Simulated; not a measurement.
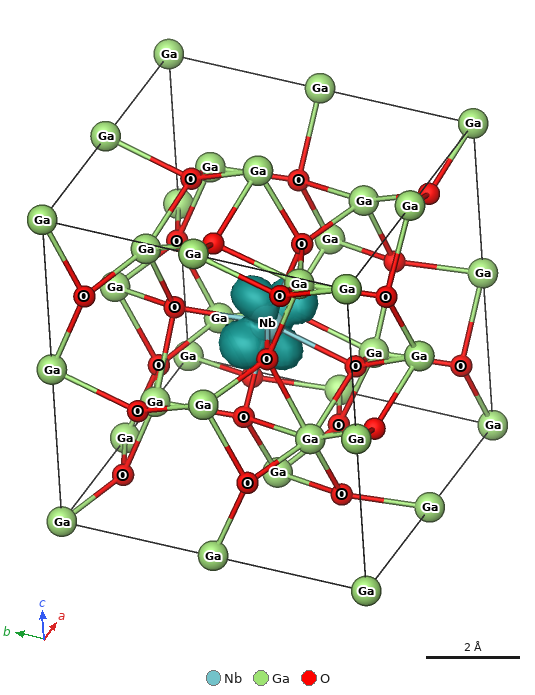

*Nb on a gallium site in Ga2O3 (40-site supercell, charge +1 at the neutral defect's positions). Spin density (up less down): teal surfaces at +0.1, none at −0.1 e/Å³, in the supercell (defect at the centre) seen at an oblique angle.*

Host space group R-3c; k mesh 3×3×3, Gaussian smearing of 0.05 eV; spin-polarised; the charge is compensated by a uniform background, with no correction for the cell's size. The host cell comes from a database of computed structures, not from a measurement. Periodic copies of the defect are only 7.3 Å apart, so its states may overlap. The defect started at one place with small seeded moments; other sites and spin states weren't tried.

These are results of DFT PBE, scalar-relativistic, plane waves, PAW, not measurements.

In a PAW calculation such maps are meaningful between the atoms, not at the nuclei.

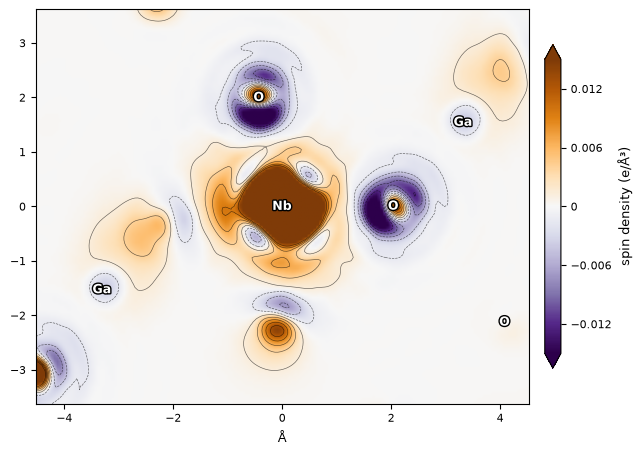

Also shown: a map on a plane through the defect site (centre) and two of its neighbours; periodic copies of the defect may show near the edges.

Question: What does the spin density show?

Answer: The supercell carries 1.0 μB.
- The unpaired spin is localised: about 95 % of it stands above the even share that like atoms far from the site hold, and about 95 % lies on the seven atoms within 2.2 Å of the site, out of 40. The largest shares are on the Nb atom at the site (70 %) and one O atom 2.0 Å from the site (under 10 %).
- Shares are sums over atomic cells sized by the Bader volumes, so neighbours' cells catch the tails of the central atom's orbitals, and their own moments can be near zero or opposite.

Run times: 3 timed runs behind this (inputs of 40 atoms) needed 7.3 s to 21 min of wall time each, on 4 threads of Intel Xeon Platinum 8259CL (Skylake/Cascade Lake). Launch command: `dft run input.yaml --threads 4 --pin off --max-ram 10240MiB --backend cpu --events-out ev --progress --plain --runs-dir out`. The machines were shared, and the program was a development build.
